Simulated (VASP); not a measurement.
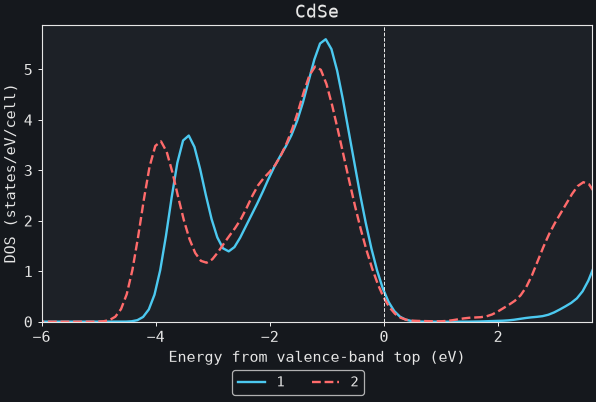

Total densities of states of wurtzite CdSe, space group P6_3mc (No. 186), 4 atoms in the cell (a = 4.310 Å, c = 7.035 Å (hexagonal axes)), by two methods on the same cell. The DOS curves are built from the levels of the k mesh with Gaussians 0.55 eV wide, which also blur the band edges; ripples of that width can come from the mesh. Each is counted from its own valence-band top.

Question: Which curve is which? The methods: PBE, TB-mBJ.

Answer: 1 is TB-mBJ; 2 is PBE. TB-mBJ gives a gap of 2.00 eV and PBE gives a gap of 0.65 eV.

Settings. TB-mBJ: VASP PAW PBE potentials, release 64 (Cd, Se), no spin polarisation, no spin-orbit coupling, 9×9×4 k mesh, 520 eV cutoff, Gaussian smearing of 0.03 eV (VASP 6.6.1). PBE: VASP PAW PBE potentials, release 64 (Cd, Se), no spin polarisation, no spin-orbit coupling, 9×9×4 k mesh, 520 eV cutoff, Gaussian smearing of 0.03 eV (VASP 6.6.1).

Gaps are the smallest over all k points computed. Spin-orbit coupling is left out, which matters for Se. The cell was derived from a database entry in an earlier step, so it needn't be the measured one. LDA, GGA and most meta-GGA functionals understate gaps. TB-mBJ: the PAW data sets were made with another functional. TB-mBJ: this is a model potential built to give gaps, with no total energy.

Wall time of the runs with 4 atoms in the input: PBE band structure, 1.9 min; TB-mBJ band structure, 5 min. They ran on 2 MPI ranks of Intel Xeon Platinum 8559C (Emerald Rapids). Launch command: `mpirun -np 2 vasp_std > vasp.out`. The times give a sense of scale, and aren't a controlled comparison. The hosts were shared, so the times are rough.
